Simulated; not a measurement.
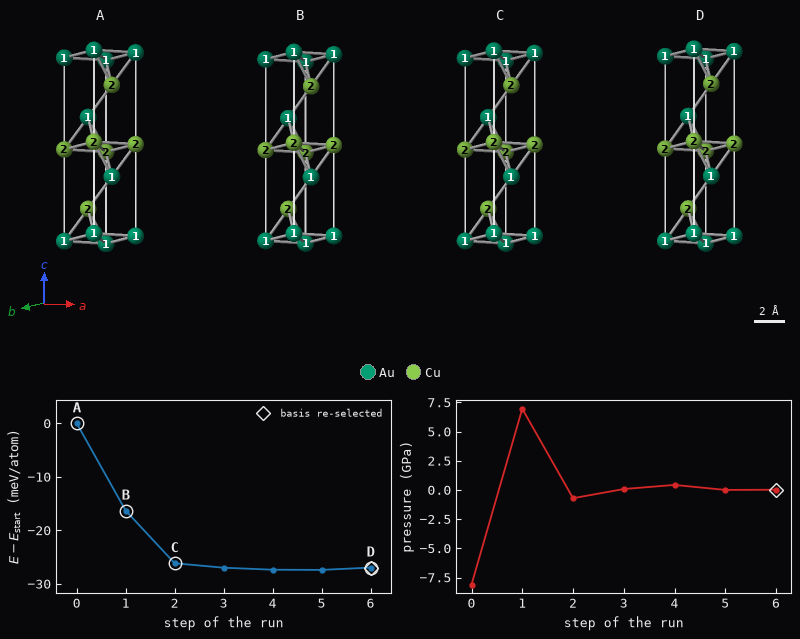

Frames of a relaxation of a crystal of CuAu (set up in R-3m), marked on the history of the run. A ball-and-stick model of the conventional cell (3 times the calculation's cell), seen from a free direction. Lengths and directions refer to the drawn axes.

The run lets cell and atoms move.

The calculation used Kohn-Sham DFT of a periodic cell, PBEsol, built-in PAW.

Input
```yaml
crystal:
  lattice:
    - [1.4430568479, 0.8331492596, 4.2561707609]
    - [-1.4430568479, 0.8331492596, 4.2561707609]
    - [0.0, -1.6662985192, 4.2561707609]
  atoms:
    - { symbol: Au, position: [0.0, 0.0, 0.0] }
    - { symbol: Cu, position: [0.5, 0.5, 0.5] }
hamiltonian:
  xc: pbesol
  pseudopotentials: { kind: paw }
kpoints:
  mp_grid: { grid: [11, 11, 11] }
scf:
  occupations: { method: fermi_dirac, width: 0.05 }
output:
  forces: true
  stress: true
  eigenvalues: true
relax:
  f_tol: 0.01
  max_steps: 40
  cell: { stress_tol: 0.05 }
```

Run as
```bash
dft run input.yaml --threads 2 --pin off --max-ram 5632MiB --backend cpu --events-out ev --progress --plain --runs-dir out
```

What happens along the run?

The atoms keep their places relative to the cell (all moves are under 0.005 Å). The drawn cell changes as follows: a = b 2.886 → 2.794 Å (−3.2 %), c 12.769 → 12.853 Å (+0.7 %); the volume changes by −5.7 %. Some distances before and after: Cu2–Cu2 2.886 → 2.794 Å, Au1–Au1 2.886 → 2.794 Å, Au1–Cu2 2.703 → 2.681 Å. The space group stays R-3m (No. 166). After 5 accepted moves (6 points after the start) the energy has fallen by 27.0 meV per atom. All forces vanish by symmetry, so only the cell relaxes. Pressure: −8.10 GPa at the start and 0.02 GPa at the end. The SCF was repeated once at an unchanged geometry on a basis and grid sized afresh for the cell, which shifted the energy by 0.4 meV per atom at most. Cost: 24 s on 2 threads of Arm Neoverse V1, with other jobs on the host, peak memory 0.4 GiB. Energy changes below include the shifts from bases selected anew. From step 0 to 1: volume −9.1 %, energy −16.3 meV per atom. From step 1 to 2: volume +4.3 %, energy −9.8 meV per atom. From step 2 to 6: volume −0.4 %, energy −0.8 meV per atom.

| step | E − E(0), meV/atom | pressure, GPa | volume, Å³/atom | note |
| --- | --- | --- | --- | --- |
| 0 | 0.00 | -8.10 | 15.351 |  |
| 1 | -16.31 | 6.96 | 13.949 |  |
| 2 | -26.14 | -0.70 | 14.544 |  |
| 3 | -26.98 | 0.08 | 14.473 |  |
| 4 | -27.35 | 0.43 | 14.444 |  |
| 5 | -27.38 | 0.01 | 14.480 |  |
| 6 | -26.95 | 0.02 | 14.480 | same geometry, new basis |
